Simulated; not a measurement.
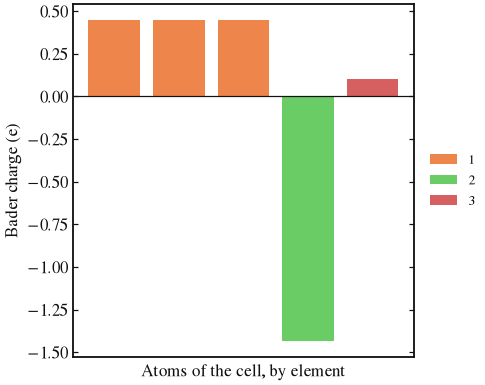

Bader charges of the atoms (positive: electrons lost).

The material is Mn3SnN, space group Pm-3m, 5 atoms in the cell; a = 3.82 Å, b = 3.82 Å, c = 3.82 Å, α = 90.00°, β = 90.00°, γ = 90.00°.

Level of theory: DFT PBEsol, scalar-relativistic, plane waves, PAW, spin-polarised, 10×10×10 k mesh, 420 eV cutoff, Gaussian smearing of 0.1 eV.

**Which number is which element?**

1 is Mn; 2 is N; 3 is Sn. The Bader charges are Mn +0.45 e, Sn +0.10 e and N −1.44 e.

Cost: a run of the calculation behind this (2 SCF iterations) took 1.7 min on one thread of Arm Neoverse V1. Shared host; development build.
